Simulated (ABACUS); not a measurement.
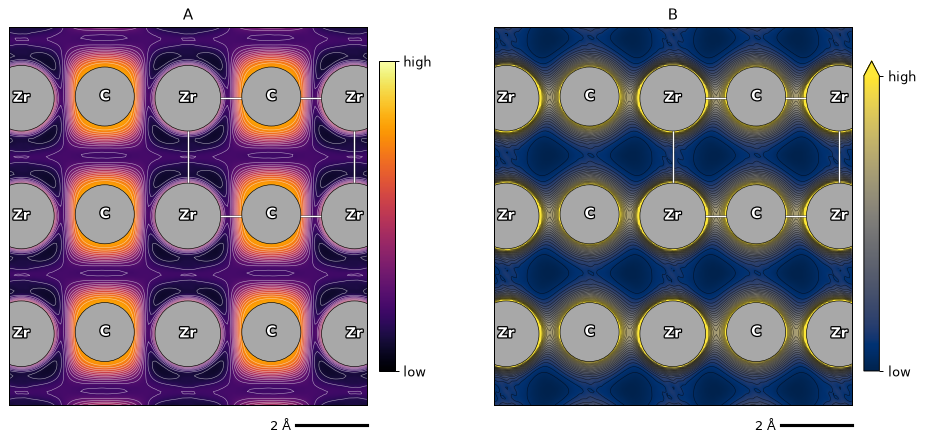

ZrC: 2 fields on the (100) plane of the conventional cell, with unlabelled colour scales. Grey discs cover the atomic cores.

Space group Imm2 (the symbol depends on the tolerance); changed on purpose from its base cell (atoms moved at random by about 0.05 A); not relaxed (largest force 0.3 eV/Å); computed pressure about −8 GPa in this cell.

Theory: Kohn-Sham DFT of a periodic cell, PBEsol, PseudoDojo NC SR 0.4.1 PBEsol standard (ABACUS).

Question: The panels show electron localisation function and valence pseudo-density in some order. Assign them.

Answer: Panel A: electron localisation function. Panel B: valence pseudo-density. From the grid: Zr–C (2.37 Å): the density is about 0.44 e/Å³ at the midpoint; the ELF peaks at about 0.80 in the valence shell of C, 0.7 Å from its nucleus, and is about 0.25 at the midpoint; no localised pair shows between them.

The PBEsol single point behind this (2 atoms in its input) took 64 s (wall time) on 4 MPI ranks of Intel Xeon Platinum 8488C (Sapphire Rapids). Launch command: `OMP_NUM_THREADS=1 mpirun -np 4 abacus > log`. The host was shared with other jobs.
